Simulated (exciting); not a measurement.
## Energy of W along an even scaling of the cell

System: W (1 atom in the cell).
Method: Kohn-Sham DFT of a periodic cell, BLYP, all-electron LAPW+lo, shipped species files, spin-polarised (exciting sodium).

The 7 runs differ only in the geometry, by an even scaling of the cell at fixed fractional positions. The structure derives from an entry of the Crystallography Open Database.

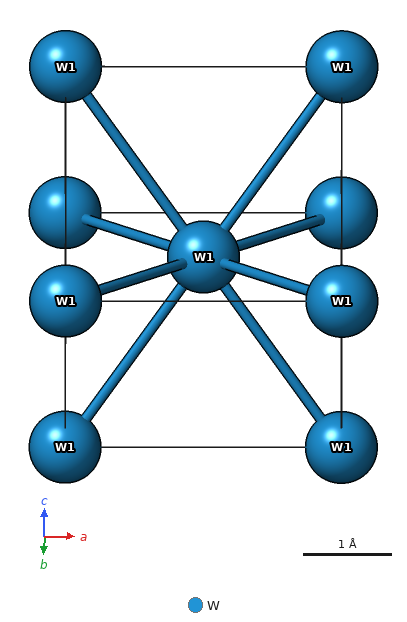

Figure 1. The structure of run 4 (ball-and-stick view of the cell 2 times as large as that of the calculation, set on its symmetry axes, seen at an oblique angle; atoms are numbered from 1 in the order of the input).

**Input of run 4**
```
<input>
  <title>W</title>
  <structure speciespath="./" tshift="false">
    <crystal scale="1">
      <basevect>-2.990198684671 2.990198684671 2.990198684671</basevect>
      <basevect>2.990198684671 -2.990198684671 2.990198684671</basevect>
      <basevect>2.990198684671 2.990198684671 -2.990198684671</basevect>
    </crystal>
    <species speciesfile="W.xml" rmt="2.3">
      <atom coord="0.000000000000 0.000000000000 0.000000000000" bfcmt="0 0 -8"/>
    </species>
  </structure>
  <groundstate do="fromscratch" ngridk="8 8 8" rgkmax="9" gmaxvr="14" lmaxapw="10" lmaxmat="10" lmaxvr="7" stype="Fermi Dirac" swidth="0.00499791" nempty="20" ValenceRelativity="iora*" epsengy="1e-05" epspot="1e-05" maxscl="90" outputlevel="high">
    <libxc exchange="XC_GGA_X_B88" correlation="XC_GGA_C_LYP"/>
    <spin reducebf="0.5"/>
  </groundstate>
</input>
```

Command:
```bash
OMP_NUM_THREADS=1 exciting_smp
```

Run 3 has the same physical settings and fractional positions; its lattice vectors (Å) are:
```
  -1.571725    1.571725    1.571725
   1.571725   -1.571725    1.571725
   1.571725    1.571725   -1.571725
```

**Results, with one run withheld**

| run | volume per atom (Å³) | free energy per atom, from the lowest run given (meV) |
| --- | --- | --- |
| 1 | 14.897 | 213.50 |
| 2 | 15.214 | 141.47 |
| 3 | 15.531 | ? |
| 4 | 15.848 | 44.93 |
| 5 | 16.165 | 18.25 |
| 6 | 16.482 | 3.38 |
| 7 | 16.798 | 0.00 |

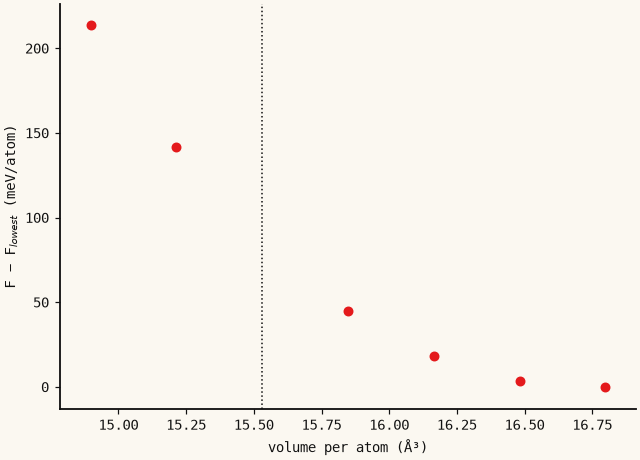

Figure 2. Free energy per atom of the runs given; the dotted line marks run 3.

Fit the runs given and predict run 3.

A cubic polynomial in V^(−2/3) (the Birch–Murnaghan form), fitted to the 6 runs given, misses them by at most 0.18 meV per atom. With x = V^(−2/3) − 0.15830 Å⁻², it reads F = 42.051 + 15360 x + 1.3971e+06 x² − 64788 x³ (meV per atom). At run 3 it gives 85.75 meV per atom, and the run itself gives 85.37. The fit has its minimum at 16.741 Å³ per atom, where V d²F/dV² gives 278 GPa: the bulk modulus at this level, since symmetry fixes the shape and the positions.

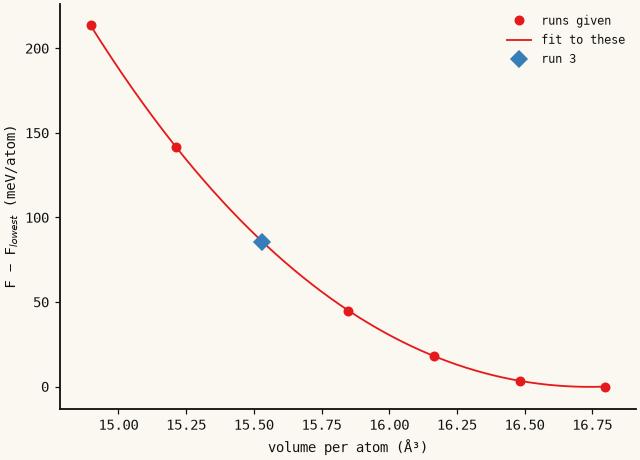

Figure 3. The fit and the withheld run.

**Some lines of the output (run 3)**
```
[...]
 DOS at Fermi energy (states/Ha/cell)       :         8.98142708
 Absolute change in total energy   (target) :  0.282184E-03  ( 0.100000E-04)
 Total energy                               :    -16167.03204848
 Fermi energy                               :         0.59986406
 DOS at Fermi energy (states/Ha/cell)       :         8.98138286
 Absolute change in total energy   (target) :  0.507464E-04  ( 0.100000E-04)
 Total energy                               :    -16167.03203994
 DOS at Fermi energy (states/Ha/cell)       :         8.98137187
 Absolute change in total energy   (target) :  0.853778E-05  ( 0.100000E-04)
 Total energy                               :    -16167.03204016
 DOS at Fermi energy (states/Ha/cell)       :         8.98136991
 Absolute change in total energy   (target) :  0.220964E-06  ( 0.100000E-04)
 Total energy                               :    -16167.03203949
 DOS at Fermi energy (states/Ha/cell)       :         8.98136923
```

Notes: Settings chosen away from the usual ones: lmaxvr set to 7 (from 8). Points of doubt noted for this run: forces with spin. Spin–orbit coupling is left out, which matters for W.

Cost: 7 timed runs behind this (BLYP equation of state) needed 44 to 50 s of wall time each (median 47 s), on one thread of Arm Neoverse V1. The hosts were shared with other jobs.
